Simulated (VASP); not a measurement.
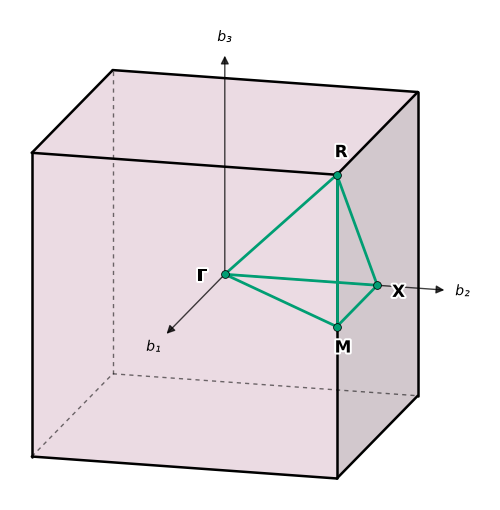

Crystal: ScGa₃, the geometry relaxed with VASP Kohn-Sham DFT of a periodic cell, PBEsol with D3(BJ), VASP PAW PBE potentials, recommended, release 54 (VASP 6.6.1). The figure shows the first Brillouin zone with its special points and a band path. Geometry calculated from the standardised cell; symmetry tolerance 0.002 Å.

Labels and path follow the convention of Hinuma et al. (2017), as computed by seekpath; the arrows show the directions of the reciprocal primitive vectors b₁, b₂, b₃.

Name the Bravais lattice of the crystal.

Answer. A simple cubic lattice (cP; extended symbol cP2). The zone is a cube: 6 faces (6 with 4 edges), 12 edges, 8 vertices.

Write the standard path through the labelled points.

Answer. Γ–X–M–Γ–R–X | R–M

The PBEsol+D3(BJ) cell relaxation behind this (4 atoms in its input) took 3.3 min of wall time on one MPI rank of Intel Xeon Platinum 8488C (Sapphire Rapids). The host was shared with other jobs.
